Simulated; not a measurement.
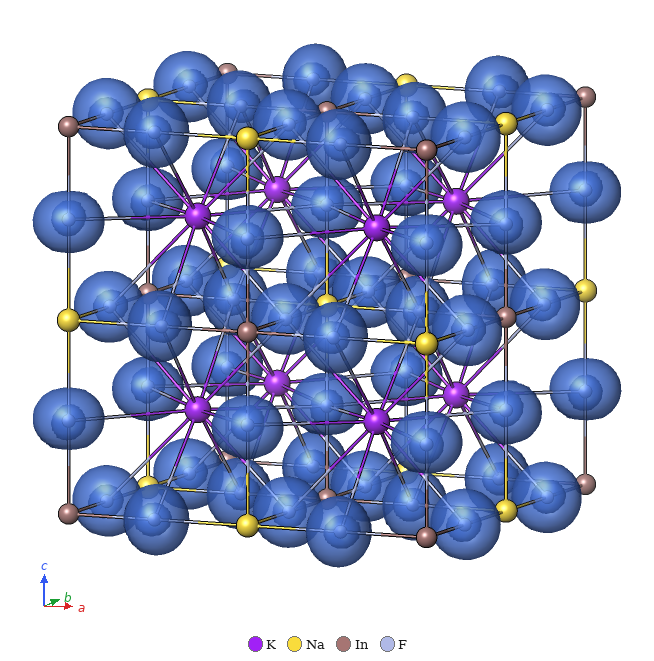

Figure. K2NaInF6. Isosurface of the electron localisation function at 0.75 (blue), seen slightly off an axis. Core shells and regions of very low density are left out. Sticks mark near contacts.

Space group Fm-3m; a cell that goes back to a database of computed crystals (as listed there, or changed since), not necessarily the ambient phase.

Theory: DFT PBE, scalar-relativistic, plane waves, PAW.

```
CELL_PARAMETERS angstrom
8.73083 0.00000 0.00000
0.00000 8.73083 0.00000
0.00000 0.00000 8.73083
ATOMIC_POSITIONS crystal
K 0.75000 0.25000 0.25000
K 0.25000 0.75000 0.25000
K 0.25000 0.25000 0.75000
K 0.75000 0.75000 0.75000
K 0.25000 0.25000 0.25000
K 0.75000 0.75000 0.25000
K 0.75000 0.25000 0.75000
K 0.25000 0.75000 0.75000
Na 0.50000 0.00000 0.00000
Na 0.00000 0.50000 0.00000
Na 0.00000 0.00000 0.50000
Na 0.50000 0.50000 0.50000
In 0.00000 0.00000 0.00000
In 0.50000 0.50000 0.00000
In 0.50000 0.00000 0.50000
In 0.00000 0.50000 0.50000
F 0.24017 0.00000 0.00000
F 0.74017 0.50000 0.00000
F 0.74017 0.00000 0.50000
F 0.24017 0.50000 0.50000
F 0.00000 0.00000 0.24017
F 0.50000 0.50000 0.24017
F 0.50000 0.00000 0.74017
F 0.00000 0.50000 0.74017
F 0.75983 0.00000 0.00000
F 0.25983 0.50000 0.00000
F 0.25983 0.00000 0.50000
F 0.75983 0.50000 0.50000
F 0.00000 0.24017 0.00000
F 0.50000 0.74017 0.00000
F 0.50000 0.24017 0.50000
F 0.00000 0.74017 0.50000
F 0.50000 0.25983 0.00000
F 0.00000 0.75983 0.00000
F 0.00000 0.25983 0.50000
F 0.50000 0.75983 0.50000
F 0.50000 0.00000 0.25983
F 0.00000 0.50000 0.25983
F 0.00000 0.00000 0.75983
F 0.50000 0.50000 0.75983
```

Where are the electrons localised?

Answer. At this value the surface marks out 24 regions wrapped around F (the valence shell of each), counted in one cell of 40 atoms. Regions shared between cells count once.

Values along some short contacts:
In–F (2.10 Å): the ELF peaks at about 0.80 in the valence shell of F, 0.6 Å from its nucleus, and drops to about 0.15 between the two atoms: no localised pair shows between them. Na–F (2.27 Å): the ELF is about 0.05 at the midpoint: a largely ionic contact.

Timing: the PBE cell relaxation behind this (10 atoms in its input) took 20 s of wall time on 2 threads of Arm Neoverse V1, with a peak memory of 0.53 GiB. Launch command: `dft run input.yaml --threads 2 --pin off --max-ram 5120MiB --backend cpu --events-out ev --progress --plain --runs-dir out`. The host was shared, so the time is rough. The program was a development build.
